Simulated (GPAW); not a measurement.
Input of the run:

run.py:
```python
import numpy as np
from ase.dft.bandgap import bandgap
from ase.io import read, write
from gpaw import GPAW, PW
from gpaw.spinorbit import soc_eigenstates

atoms = read('WS2.cif')

calc = GPAW(mode=PW(600),
            xc={'name': 'C09-vdW', 'backend': 'libvdwxc'},
            kpts={'size': (6, 6, 2), 'gamma': True},
            occupations={'name': 'fermi-dirac', 'width': 0.05},
            nbands=46,
            convergence={'density': 1e-05, 'energy': 1e-05},
            maxiter=150,
            txt='gpaw.txt')
atoms.calc = calc
energy = atoms.get_potential_energy()
forces = atoms.get_forces()
calc.write('gs.gpw')
write('result.traj', atoms)
print(f'Energy: {energy:.6f} eV')
print('Forces (eV/A):')
print(forces.round(4))
print('Fermi level:', round(calc.get_fermi_level(), 4), 'eV')
print(f'Gap: {bandgap(calc)[0]:.4f} eV, direct: {bandgap(calc, direct=True)[0]:.4f} eV')

path = atoms.cell.bandpath('GMKGALHA,LM,KH', npoints=100, eps=1e-4)
bs_calc = calc.fixed_density(kpts=path, symmetry='off', nbands=69,
                             convergence={'bands': 'CBM+6.0', 'eigenstates': 1e-6}, txt='bands.txt')
bs = bs_calc.band_structure()
bs.write('bs.json')
print(f'Gap on the path: {bandgap(bs_calc)[0]:.4f} eV')

soc = soc_eigenstates(bs_calc, theta=90, phi=0)
np.savetxt('soc_bands.dat', soc.eigenvalues(), fmt='%.4f')
mesh = soc_eigenstates('gs.gpw', theta=90, phi=0)
np.savetxt('soc_mesh.dat', mesh.eigenvalues(), fmt='%.4f')
print('Fermi level with spin-orbit coupling:', round(mesh.fermi_level, 4), 'eV')
```

WS2.cif:
```cif
data_WS2
_cell_length_a 3.18000000
_cell_length_b 3.18000000
_cell_length_c 12.50000000
_cell_angle_alpha 90.00000000
_cell_angle_beta 90.00000000
_cell_angle_gamma 120.00000000
_space_group_name_H-M_alt 'P6_3/mmc'
_space_group_name_Hall '-P 6c 2c'
_space_group_IT_number 194
loop_
_space_group_symop_operation_xyz
'x,y,z'
'-x,-y,-z'
'x-y,x,z+1/2'
'-x+y,-x,-z+1/2'
'-y,x-y,z'
'y,-x+y,-z'
'-x,-y,z+1/2'
'x,y,-z+1/2'
'-x+y,-x,z'
'x-y,x,-z'
'y,-x+y,z+1/2'
'-y,x-y,-z+1/2'
'-y,-x,-z+1/2'
'y,x,z+1/2'
'-x,-x+y,-z'
'x,x-y,z'
'-x+y,y,-z+1/2'
'x-y,-y,z+1/2'
'y,x,-z'
'-y,-x,z'
'x,x-y,-z+1/2'
'-x,-x+y,z+1/2'
'x-y,-y,-z'
'-x+y,y,z'
loop_
_atom_site_label
_atom_site_type_symbol
_atom_site_symmetry_multiplicity
_atom_site_Wyckoff_symbol
_atom_site_fract_x
_atom_site_fract_y
_atom_site_fract_z
_atom_site_occupancy
W1 W 2 c 0.6666666667 0.3333333333 0.7500000000 1
S1 S 4 f 0.6666666667 0.3333333333 0.3750000000 1
```

System: WS₂, space group P6_3/mmc, 6 atoms in the cell.

Computed with GPAW: C09-vdW, GPAW PAW data sets (gpaw-data 1.2.1), spin-orbit coupling, no magnetisation, 6×6×2 k mesh, 600 eV cutoff.

What will the band structure look like? The path is Γ–M–K–Γ–A–L–H–A|L–M|K–H.

The material is gapped. The gap along this path is 0.95 eV and indirect, from the valence-band top at Γ to the conduction-band bottom between K and Γ; the smallest direct gap is 1.51 eV, at K. The top valence band spans 1.8 eV and the lowest conduction band 1.2 eV. The direct gaps are 1.54 eV at H, 1.51 eV at K and 3.44 eV at M.

The k mesh is coarse. Spin-orbit coupling was added after a scalar SCF, so levels and gaps hold it while energy, forces, pressure and moments don't. This program's spin-orbit splittings come out too wide for heavy elements. The PAW data sets were made with another functional. LDA, GGA and most meta-GGA functionals understate gaps.

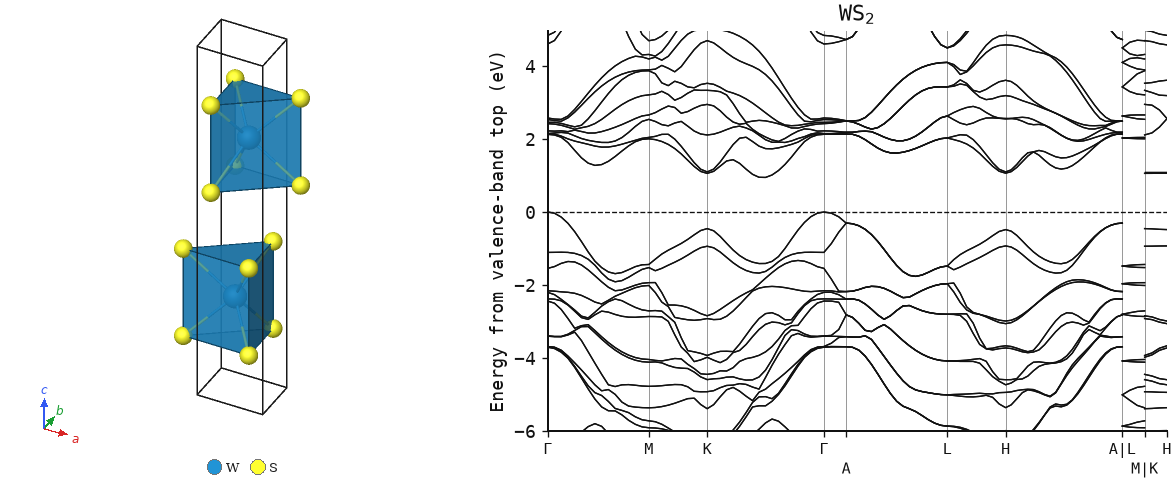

Band structure, beside the structure. Energies are counted from the top of the valence band.

Run time: a run of the C09-vdW band structure behind this (6 atoms in its input) needed 4.4 min of wall time on one thread of Arm Neoverse V2. The host was shared with other jobs, which can slow a run.
